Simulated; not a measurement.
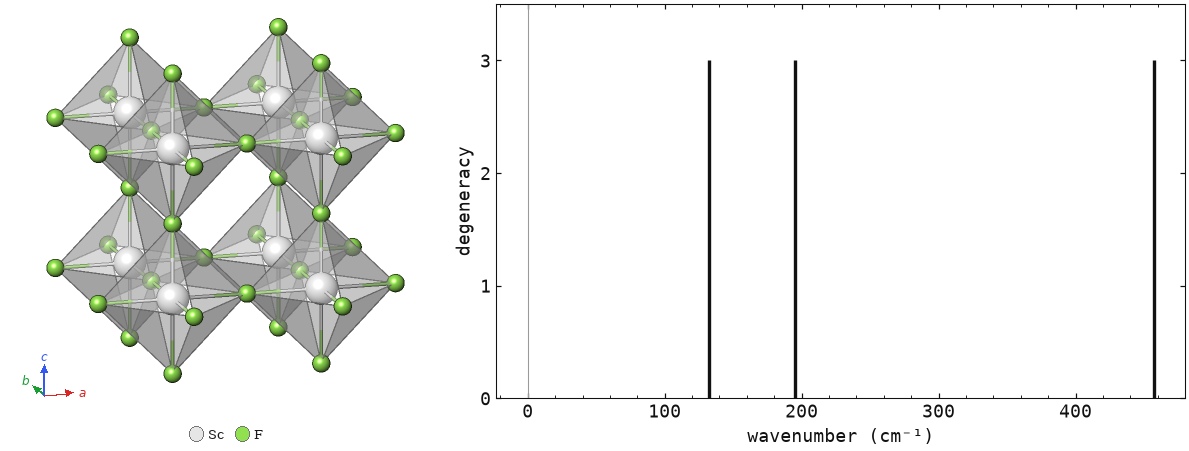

The plot gives the computed zone-centre optical phonon frequencies (the three acoustic modes are left out) for ScF₃, space group Pm-3m (No. 221). The conventional cell is drawn beside the plot.

Cell as given: a = 3.999 Å, b = 3.999 Å, c = 3.999 Å, α = 90.00°, β = 90.00°, γ = 90.00°; 4 atoms.

How it was computed, with an electronic-structure code: harmonic phonon frequencies at the zone centre with atoms at rest in the given cell, without the long-range term of polar modes, the three translations left out, imaginary frequencies are negative; plane waves with PAW datasets, Γ-centred k mesh. Level: LDA, no spin polarisation.

```json
{"setting": "wave cutoff", "value": "420 eV"}
{"setting": "k mesh", "value": "6×6×6"}
{"setting": "occupations", "value": "fixed"}
{"setting": "volume relative to the relaxed cell", "value": "1.02"}
{"setting": "phonon method", "value": "linear response"}
```

This calculation gives: highest mode 457.2 cm⁻¹ and lowest optical mode 132.5 cm⁻¹.

Now the cell is compressed by 8.1 % in volume, to 14.69 Å³/atom. Predict the effect.

The highest mode rises from 457.2 to 587.1 cm⁻¹ (+28 %) and the lowest optical mode falls from 132.5 to 83.2 cm⁻¹ (−37 %). The shift of the highest mode amounts to a Grüneisen parameter of 2.95.

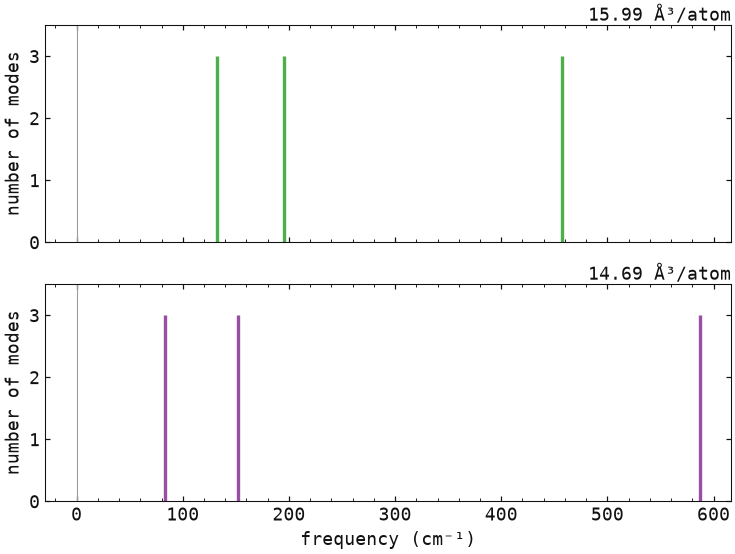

The two results together.

Of two timed runs behind this (LDA phonon), the shorter took 51 s of wall time and the longer 59 s, on one thread of Arm Neoverse V1. Launch command: `dft run input.yaml --threads 1 --pin off --max-ram 3072MiB --backend cpu --events-out ev --progress --plain --runs-dir out`. The hosts were shared, so the times are rough. The program was a development build.
